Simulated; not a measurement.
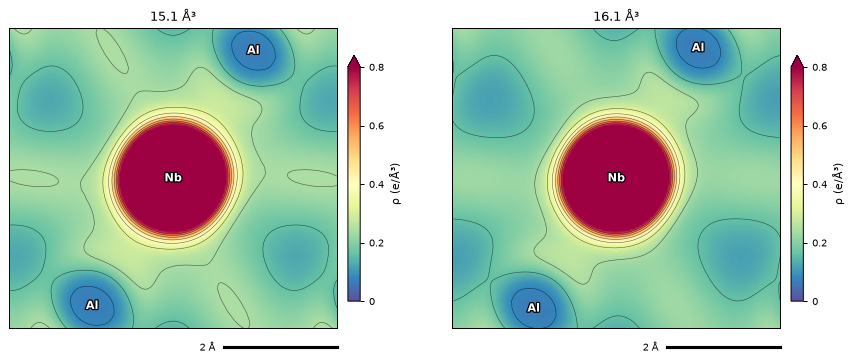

NbAl3. The valence pseudo-density of cells scaled evenly to different volumes (given per atom above each panel), on the (11̄0) plane of each (indices in the axes of the cell below), at one length scale and on one colour scale.

A structure from a database of computed crystals, not necessarily the ambient phase.

Computed with Kohn-Sham DFT of a periodic cell, LDA, built-in PAW.

Core electrons are frozen (PAW), and the valence fields are smoothed inside the atomic spheres.

The largest cell:

```xyz
4
Lattice="-1.9297 1.9297 4.3209 1.9297 -1.9297 4.3209 1.9297 1.9297 -4.3209" Properties=species:S:1:pos:R:3 pbc="T T T"
Nb    0.0000    0.0000    0.0000
Al    1.9297    0.0000    2.1604
Al    0.0000    1.9297    2.1604
Al    0.0000    0.0000    4.3209
```

| volume (Å³/atom) | Nb–Al contact in the plane (Å) | ρ at its midpoint (e/Å³) | pressure (GPa) | 
| --- | --- | --- | --- |
| 15.14 | 2.674 | 0.308 | 1.5 | 
| 15.46 | 2.693 | ? | ? | 
| 16.09 | 2.729 | 0.285 | −6.3 | 

### What values belong in the row with question marks?

Over the known rows ln ρ falls by 1.41 per Å of Nb–Al distance (the line through the two), which gives 0.300 e/Å³ at 2.693 Å; the calculation gives 0.300 e/Å³. For the pressure, a straight line in volume between the neighbouring rows gives −1.1 GPa; the calculation gives −1.4.

Cost: 3 timed runs behind this (LDA single point; inputs of 4 atoms) needed 6.5 to 7.3 s of wall time each, on one thread of Intel Xeon at 2.3 GHz. Launch command: `dft run input.yaml --threads 1 --pin off --max-ram 3584MiB --backend cpu --events-out ev --progress --plain --runs-dir out`. The hosts were shared with other jobs. The program was a development build.
